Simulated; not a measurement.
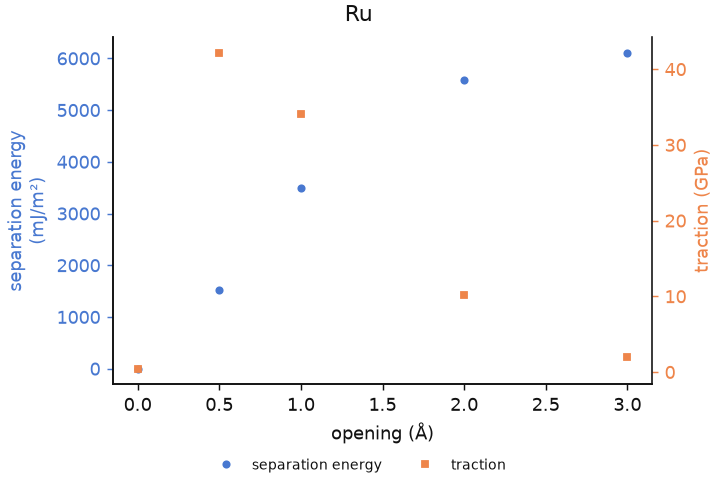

How it was computed, with an electronic-structure code: rigid opening of a crystal across a plane by lengthening cell vector c along the normal, one cut a cell, unrelaxed, by plane-wave density functional theory with PAW datasets, free energies less that of the undisturbed cell; scalar-relativistic. Level: PBEsol, no spin polarisation.

- wave cutoff: 420 eV
- k mesh: 25×25×5
- occupations: Gaussian
- smearing width: 0.15 eV
- k shift: (0, 0, 0) (mesh steps)
- start: relaxed
- height of the cut: 0 (fraction of cell vector c)

Structure:
```xyz
6
Lattice="-2.6895 0.0000 0.0000 -1.3448 -2.3292 0.0000 0.0000 0.0000 12.7558" Properties=species:S:1:pos:R:3 pbc="T T T"
Ru   -1.3448   -0.7764   11.6930
Ru   -1.3448   -0.7764    3.1892
Ru   -1.3448   -0.7764    7.4411
Ru   -2.6895   -1.5528    1.0632
Ru   -2.6895   -1.5528    5.3151
Ru   -2.6895   -1.5528    9.5670
```

Figure. Separation energy and traction against opening for Ru, space group P6_3/mmc (No. 194).

The separation energy rises from 0.0 mJ/m² at opening 0.0 Å to 6105.9 mJ/m² at 3.0 Å. The traction goes from 0.44 GPa at opening 0.0 Å to 1.99 GPa at 3.0 Å, not monotonically, with a high of 42.15 GPa at 0.5 Å.

Timing: 5 of the runs behind this (PBEsol single point; inputs of 6 atoms) took 21 to 73 s of wall time each (median 40 s), on 2 threads of Arm Neoverse V2. Launch command: `dft run input.yaml --threads 2 --pin off --max-ram 5120MiB --backend cpu --events-out ev --progress --plain --runs-dir out`. The hosts were shared, so the times are rough. The program was a development build.
